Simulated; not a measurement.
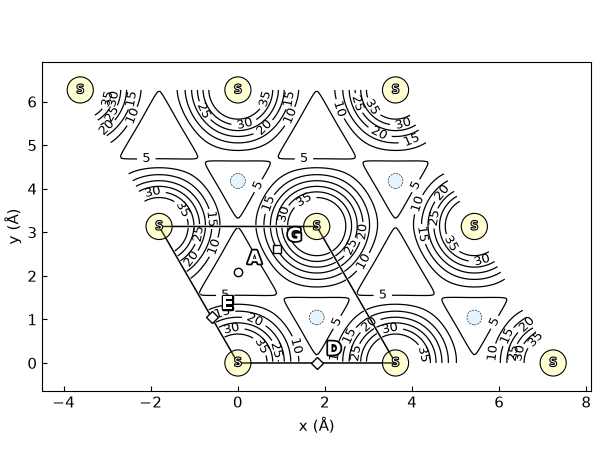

CO on a two-dimensional sheet of HfS₂ (12 atoms of substrate and one adsorbate in a 2 × 2 cell). CO (O end down) is moved over the surface cell at a fixed height above a rigid substrate; the origin of the map has the adsorbate above S9; the height is held at 3.10 Å. Places are given modulo a cell vector. The map is drawn in real space over the plane of the surface. The grid has 6 × 6 points; 10 points were computed and 26 follow by symmetry. Places are given in fractions of the 1 × 1 surface cell. Energies are in meV, from the lowest grid point. At a fixed height the lowest place need not be the adsorption site. Level of theory: DFT PBE+D3(BJ), scalar-relativistic, plane waves, PAW. Settings: cutoff 420 eV, k-mesh 6×6×1, gaussian smearing 0.05 eV, no spin polarisation.

The picture shows contour lines labelled in meV (none above 35), labelled circles for the atoms of the top layer and small ones for the second layer, the outline of one cell of the 2 × 2 shown, lettered points. Between grid points the surface is interpolated.

### Is A the lowest point of the computed grid?

Yes. A, at a threefold hollow over a third-layer S atom, (2/6, 4/6) of the cell vectors, has the lowest energy of the grid.

### What kind of point is each of A, D, E, G: minimum, saddle, maximum or slope?

A: minimum; D: saddle point; E: on a slope; G: on a slope. (In these two coordinates alone; a stationary point may lie a little off the grid point.)

### Rank the lettered points by energy, lowest first.

A (0.0 meV), D (5.0 meV), E (15.2 meV), G (20.2 meV).

PAW datasets: the set soft_1.

Run time: the run behind this (14 atoms in its input) took 32 min (wall time) on one thread of Arm Neoverse V1. Command: `dft run input.yaml --threads 1 --pin off --max-ram 3072MiB --backend cpu --events-out ev --progress --plain --runs-dir out`. The host was shared, so the time is rough. The program was a development build.
